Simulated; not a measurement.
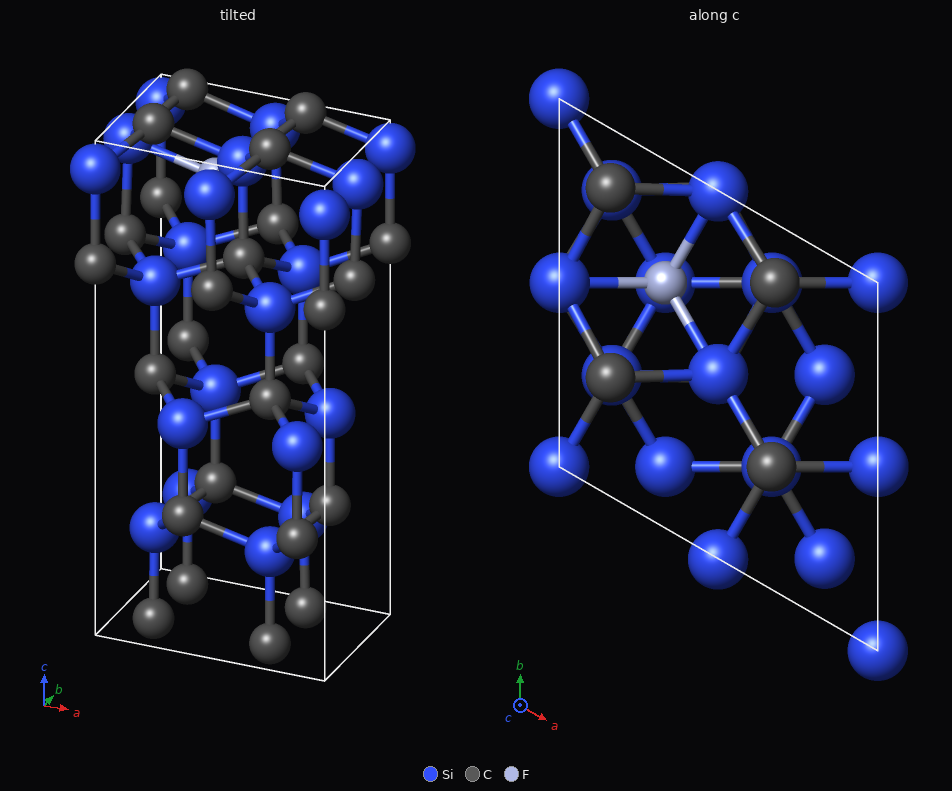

Ball-and-stick drawing of the structure, looking slightly off an axis and along the c axis. The parallelepiped is the simulation cell.

The structure is one of Si16C16F. Within 0.01 Å the space group is P3m1 (No. 156), primitive hexagonal. Cell content: 16 Si, 16 C, 1 F, that is 1 formula unit.

Starting structure: a structure listed in the Materials Project, repeated into a supercell with a point defect put in. The atoms were relaxed in a fixed cell with DFT PBE, scalar-relativistic, plane waves, PAW.

The PBE relaxation behind this (33 atoms in its input) took 21 s of wall time on 4 threads of Intel Xeon at 2.6 GHz (Ice Lake), with a peak memory of 1.2 GiB. The host was shared with other jobs. The program was a development build.
